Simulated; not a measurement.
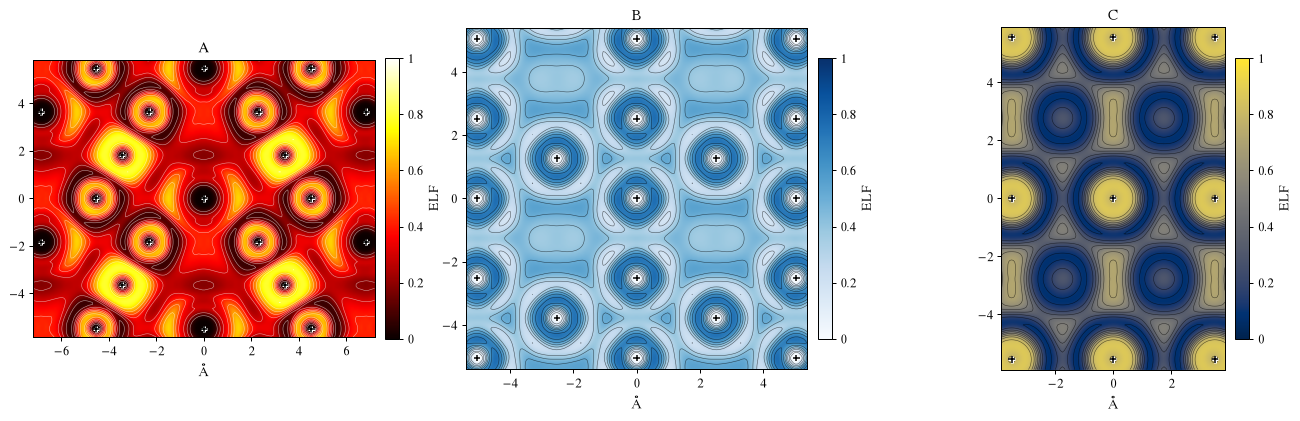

The ELF of 3 systems, each on a plane through atoms (crosses mark nuclei in the plane).

Theory: Kohn-Sham DFT of a periodic cell, r2SCAN, built-in PAW.

System 1: Ti₂SnC, the (110) plane of the conventional cell. Space group P6₃/mmc; a cell that goes back to a database of computed crystals (as listed there, or changed since), not necessarily the ambient phase.

```yaml
crystal:
  lattice:
    - [3.17017, 0.00000, 0.00000]
    - [-1.58509, 2.74545, 0.00000]
    - [0.00000, 0.00000, 13.69520]
  atoms:
    - { symbol: Sn, position: [0.66667, 0.33333, 0.25000] }
    - { symbol: Sn, position: [0.33333, 0.66667, 0.75000] }
    - { symbol: Ti, position: [0.66667, 0.33333, 0.91866] }
    - { symbol: Ti, position: [0.66667, 0.33333, 0.58134] }
    - { symbol: Ti, position: [0.33333, 0.66667, 0.41866] }
    - { symbol: Ti, position: [0.33333, 0.66667, 0.08134] }
    - { symbol: C, position: [0.00000, 0.00000, 0.50000] }
    - { symbol: C, position: [0.00000, 0.00000, 0.00000] }
```

System 2: Lu, the (010) plane of the conventional cell. Space group P6₃/mmc.

```
CELL_PARAMETERS angstrom
3.50310 0.00000 0.00000
-1.75155 3.03377 0.00000
0.00000 0.00000 5.55090
ATOMIC_POSITIONS crystal
Lu 0.66667 0.33333 0.75000
Lu 0.33333 0.66667 0.25000
```

System 3: W, the (100) plane of the conventional cell. Space group Pm-3n.

Which map belongs to which system?

Answer. Panel A is system 1, Ti₂SnC: the plane holds Sn, Ti and C. Ti–C (2.14 Å): the ELF peaks at about 0.80 in the valence shell of C, 0.7 Å from its nucleus, and is about 0.25 at the midpoint. Panel B is system 3, W: the plane holds W. W–W (2.53 Å): the ELF is about 0.40 at the midpoint. Panel C is system 2, Lu: the plane holds Lu. Lu–Lu (3.50 Å): the ELF is about 0.25 at the midpoint; no shared electron pair shows on this line.

Wall time of the runs: r2SCAN single point (2 atoms), 17 s on 2 threads; r2SCAN band structure (8 atoms), 34 s on 4 threads; r2SCAN cell relaxation (8 atoms), 36 s on 4 threads. They ran on Intel Xeon at 2.5 GHz (Skylake/Cascade Lake). Launch command of the longest: `dft run input.yaml --threads 4 --pin off --max-ram 11264MiB --backend cpu --events-out ev --progress --plain --runs-dir out`. The times give a sense of scale, and aren't a controlled comparison. The hosts were shared with other jobs. The program was a development build.
